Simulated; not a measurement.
```
CELL_PARAMETERS angstrom
3.04748 0.00000 0.00000
0.00000 3.04748 0.00000
0.00000 0.00000 3.04748
ATOMIC_POSITIONS crystal
Ta 0.50000 0.50000 0.50000
Ru 0.00000 0.00000 0.00000
```

Space group Pm-3m; computed pressure about 30 GPa in this cell.

All numbers below come from Kohn-Sham DFT of a periodic cell, PBEsol, built-in PAW.

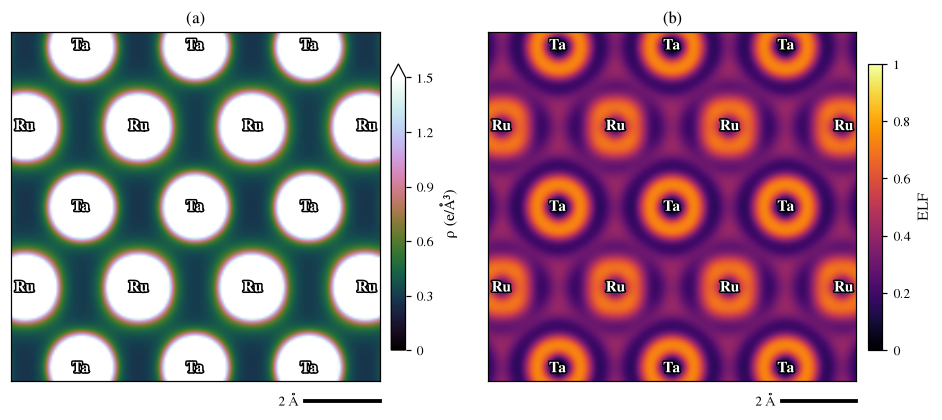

TaRu. (a) valence electron density; (b) electron localisation function on the (110) plane of the conventional cell.

In a PAW calculation such maps are meaningful between the atoms, not at the nuclei.

Question: Read the bonding off the picture.

Answer:
- The plane passes through Ta and Ru nuclei.
- Ta–Ru (2.64 Å): ρ is about 0.42 e/Å³ halfway; the ELF is about 0.30 at the midpoint (no shared electron pair shows on this line).
- Between the atoms the lowest density in this plane is 0.27 e/Å³.
- The features right at Ta and Ru lie inside the PAW spheres, where the map follows smoothed inner orbitals and isn't to be read closely.

Question: Does the calculation make it a metal, or give it a gap?

Answer: It has no gap at the Fermi level at this level of theory.

The PBEsol cell relaxation behind this (2 atoms in its input) needed 3.8 s of wall time on 2 threads of AMD EPYC 7R13 (Zen 3), with a peak memory of 0.38 GiB. Launch command: `dft run input.yaml --threads 2 --pin off --max-ram 5632MiB --backend cpu --events-out ev --progress --plain --runs-dir out`. The host was shared with other jobs. The program was a development build.
